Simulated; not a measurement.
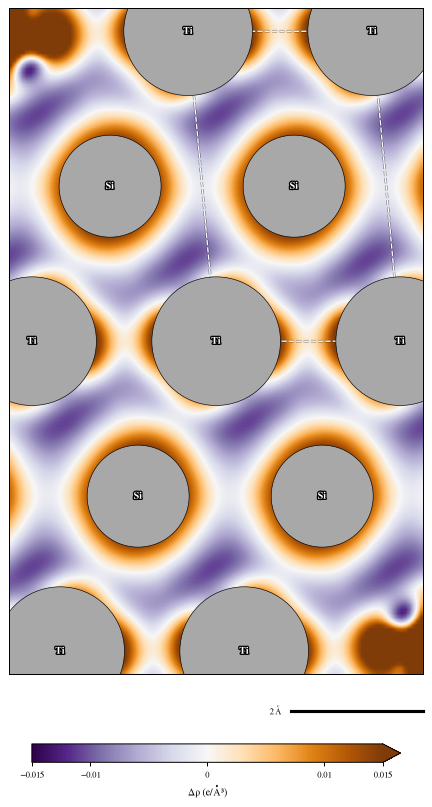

TiSi. Difference of the valence pseudo-densities of two functionals at the same geometry, on the (101̄) plane of the calculation cell: B3LYP less PBE0.

Space group Cmmm; a cell that goes back to a database of computed crystals (as listed there, or changed since), not necessarily the ambient phase.

Both computed with an electronic-structure code (plane waves, PAW), on the same k-point mesh. Grey discs cover the atomic cores.

```
Ti Si
1.0
     1.81618   -2.11762    0.00000
     1.81618    2.11762    0.00000
     0.00000    0.00000    3.80393
Ti Si
1 1
Direct
  0.50000 0.50000 0.00000
  0.00000 0.00000 0.50000
```

> What does the difference map show?

Against PBE0, B3LYP gives more density around Si (+0.007 e/Å³ on average at 0.9 Å from the nucleus) and a change of −0.009 e/Å³ at the midpoint of Ti–Si.

Wall-clock times with 2 atoms in the input: PBE0 single point, 29 s; B3LYP single point, 31 s. They ran on one NVIDIA H100 GPU, with 2 threads of AMD EPYC 7R13 (Zen 3). This isn't a like-for-like benchmark. The hosts were shared with other jobs. The program was a development build.
